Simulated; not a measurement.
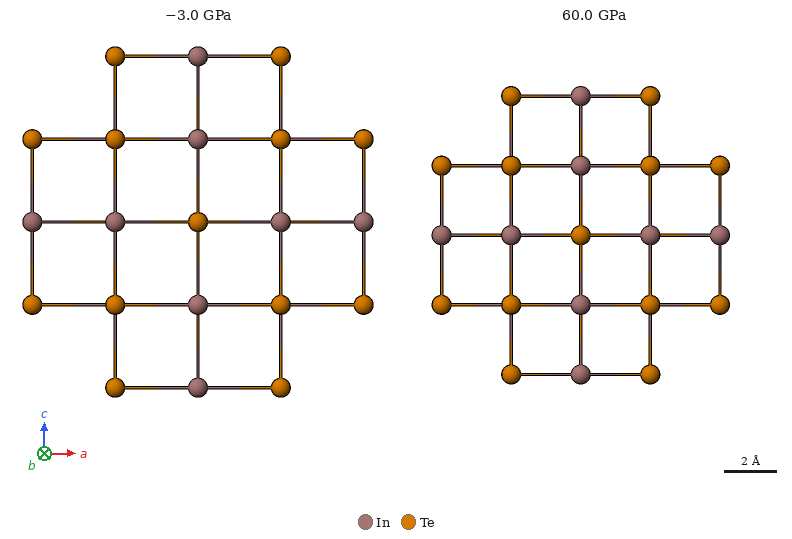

Solid InTe (set up in Fm-3m), relaxed (cell and atoms) at several target pressures. The picture shows the first and the last member. Style: ball-and-stick. Shown: the conventional cell (4 times the calculation's cell), along the b axis. Lengths and directions refer to the drawn axes.

Computed with an electronic-structure code: DFT r2SCAN, scalar-relativistic, plane waves, PAW. Set-up: plane-wave cutoff 500 eV; k-point mesh 12 × 12 × 12 at −3.0 to 30.0, 14 × 14 × 14 at 60.0 GPa; occupations gaussian; smearing width 0.1 eV; no spin polarisation; cell and atoms relaxed; force threshold 0.008 eV/Å.

| pressure (GPa) | volume (Å³/atom) | a (Å) |
| --- | --- | --- |
| −3.0 | 32.732 | 6.398 |
| 0.0 | 30.210 | 6.229 |
| 3.0 | 28.559 | 6.113 |
| 8.0 | 26.594 | 5.970 |
| 15.0 | ? | ? |
| 30.0 | 22.204 | 5.621 |
| 60.0 | 19.416 | 5.375 |

Q: Fill in the missing row.

A: Murnaghan's form V = V₀(1 + B′P/B₀)^(−1/B′), with V₀ = 30.210 Å³ from the row at zero pressure, fits the other rows with B₀ = 45.6 GPa and B′ = 4.34 (largest miss 0.089 Å³). At 15.0 GPa it gives 30.210 × (1 + 4.34 × 15.0/45.6)^(−1/4.34) = 24.626 Å³ per atom. The calculation gives 24.748 Å³/atom (a = 5.828 Å). The estimate is 0.122 Å³/atom too low. From the first member to the last: In–Te 3.199 → 2.688 Å.

The whole series:

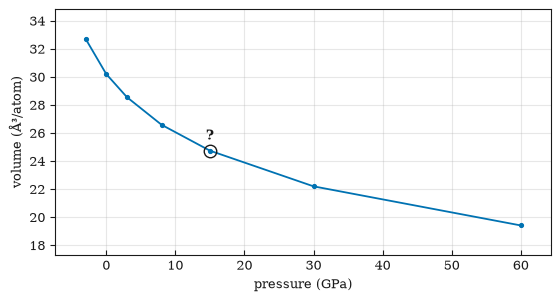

Timing: 7 of the runs behind this (inputs of 2 atoms) needed 44 to 67 s of wall time each (median 48 s), on one thread (processor not recorded). Of these: r2SCAN cell relaxation, 48 s. The program was a development build.
